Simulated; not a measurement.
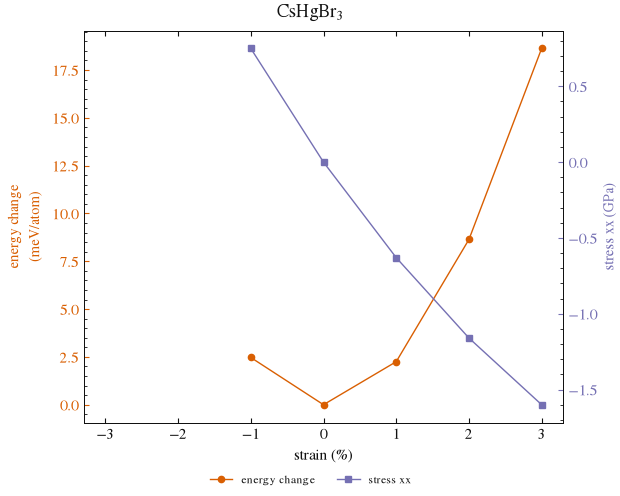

The plot gives the computed energy change and stress xx against strain for CsHgBr₃, space group Pm-3m (No. 221).

Cell as given: a = 5.675 Å, b = 5.675 Å, c = 5.675 Å, α = 90.00°, β = 90.00°, γ = 90.00°; 5 atoms.

Calculation: energy, stress and cell of a relaxed crystal along a series of strains, atoms and what the cell freedom names relaxed within the symmetry; stress is positive in compression; plane waves with PAW datasets, Γ-centred k mesh; energies extrapolated to zero smearing. Level: PBE, no spin polarisation.

- wave cutoff: 420 eV
- k mesh: 6×6×6
- occupations: Gaussian
- smearing width: 0.1 eV
- strain kind: isotropic
- cell freedom: cell held, all vectors scaled

The stress yy equals the stress xx; the stress zz equals the stress xx.

The points at strain −3 % and −2 % are left out of the plot. What values does the calculation give there?

```json
{"strain (%)": "-3", "energy change (meV/atom)": "24.23", "stress xx (GPa)": "2.67"}
{"strain (%)": "-2", "energy change (meV/atom)": "10.31", "stress xx (GPa)": "1.64"}
```

Run times: 7 timed runs behind this (PBE single point; inputs of 5 atoms) took 3.3 to 4.9 s of wall time each (median 3.5 s), on one thread of Intel Xeon Platinum 8581C (Emerald Rapids). The hosts were shared, so the times are rough. The program was a development build.
